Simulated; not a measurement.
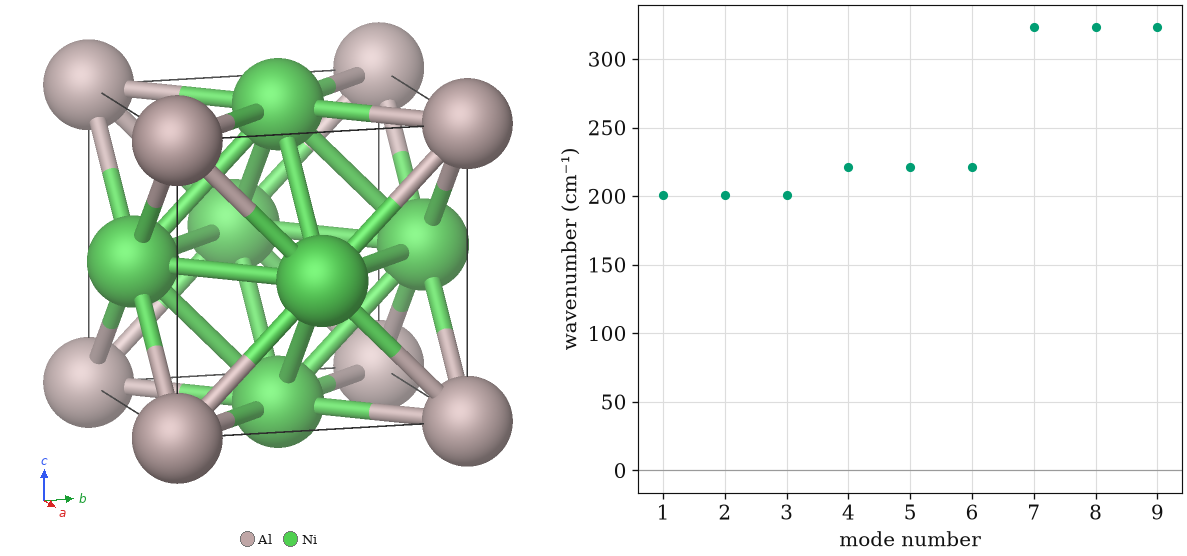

Figure. Zone-centre optical phonon frequencies (the three acoustic modes are left out) for AlNi₃, space group Pm-3m (No. 221). The conventional cell is drawn beside the plot.

No frequency is imaginary, so the structure is stable to these displacements (zone-boundary modes weren't tested here). The highest mode lies at 323.3 cm⁻¹. The optical modes lie at 200.7 (×3), 221.2 (×3), 323.3 (×3) cm⁻¹.

How it was computed, with an electronic-structure code: harmonic phonon frequencies at the zone centre with atoms at rest in the given cell, without the long-range term of polar modes, the three translations left out, imaginary frequencies are negative; plane waves with PAW datasets, Γ-centred k mesh. Level: PBE, collinear spin.

```
       setting            value
   wave cutoff           420 eV
        k mesh         14×14×14
   occupations         Gaussian
smearing width           0.2 eV
      pressure            0 GPa
 phonon method  linear response
```

The given structure:
```xyz
4
Lattice="3.5668 0.0000 0.0000 0.0000 3.5668 0.0000 0.0000 0.0000 3.5668" Properties=species:S:1:pos:R:3 pbc="T T T"
Al    0.0000    0.0000    0.0000
Ni    0.0000    1.7834    1.7834
Ni    1.7834    0.0000    1.7834
Ni    1.7834    1.7834    0.0000
```

Keep in mind: metal sensitive to the k mesh.

The PBE phonon run behind this needed 21 min of wall time on one thread of Arm Neoverse V1, with a peak memory of 1.9 GiB. Launch command: `dft run input.yaml --threads 1 --pin off --max-ram 2560MiB --backend cpu --events-out ev --progress --plain --runs-dir out`. The host was shared, and the program was a development build.
